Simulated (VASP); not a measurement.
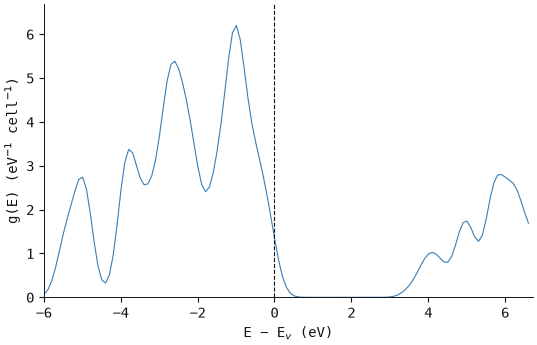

Density of states. Energies are counted from the top of the valence band. The DOS curve is built from the levels of the k mesh with Gaussians 0.55 eV wide, which also blur the band edges; ripples of that width can come from the mesh.

Calculation on cubic perovskite-type KTaO3, space group Pm-3m (No. 221), 5 atoms in the cell; cubic a = 3.988 Å.

VASP; TB-mBJ, VASP PAW PBE potentials, release 64 (Ta_pv, K_sv, O), no spin polarisation, no spin-orbit coupling, 8×8×8 k mesh, 520 eV cutoff.

Is there a gap at the Fermi level, and how wide?

Answer. There is a gap; over the k points computed it is 3.50 eV (indirect; the smallest direct gap on the k mesh is 4.25 eV).

The PAW data sets were made with another functional. Spin-orbit coupling is left out, which matters for Ta. This is a model potential built to give gaps, with no total energy.

Time and hardware: the TB-mBJ band structure behind this (5 atoms in its input) took 95 s (wall time) on 2 MPI ranks of AMD EPYC 9R45 (Zen 5). Launch command: `mpirun -np 2 vasp_std > vasp.out`. The host was shared, so the time is rough.
